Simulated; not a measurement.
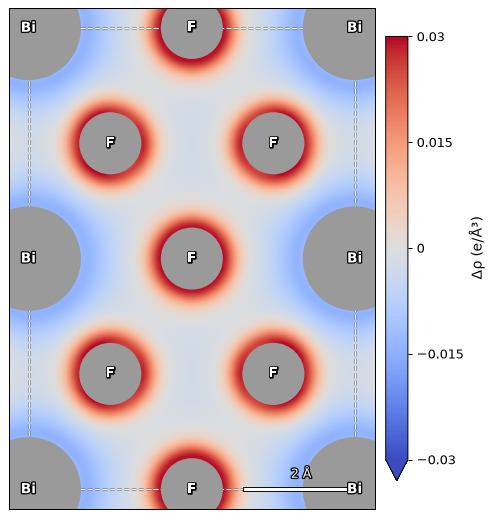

BiF$_{3}$: difference of two self-consistent densities at the same geometry, ρ(HSE06) − ρ(PBE), on the (011) plane of the conventional cell. Grey discs cover the cores, where the PAW densities can't be compared. Cores are masked to 0.9 Å (Bi) and 0.6 Å (F).

Space group Fm-3m. Spin-orbit coupling, left out here, splits and shifts the levels of such heavy elements, by tenths of an eV up to several eV.

Both runs: unnamed code, scalar-relativistic, plane waves and PAW, same cutoff, k-points and PAW files (made with PBE).

**How does the change of level move the electrons?**

Against PBE, and outside the masked cores, the largest gain lies at the edge of the masked core of F, and the largest loss lies at the edge of the masked core of Bi.
- Bader charges are Bi +2.23 and F −0.74 e with PBE and Bi +2.37 and F −0.79 e with HSE06.
- At this volume the pressure is 0 GPa with PBE and roughly −5 GPa with HSE06.
- The gap on the mesh is 4.04 eV with PBE and 5.78 eV with HSE06.

Run times: of two timed runs behind this (inputs of 4 atoms), the shorter needed 32 s of wall time and the longer 4.3 min, on one thread of Arm Neoverse N1. The hosts were shared with other jobs. The program was a development build.
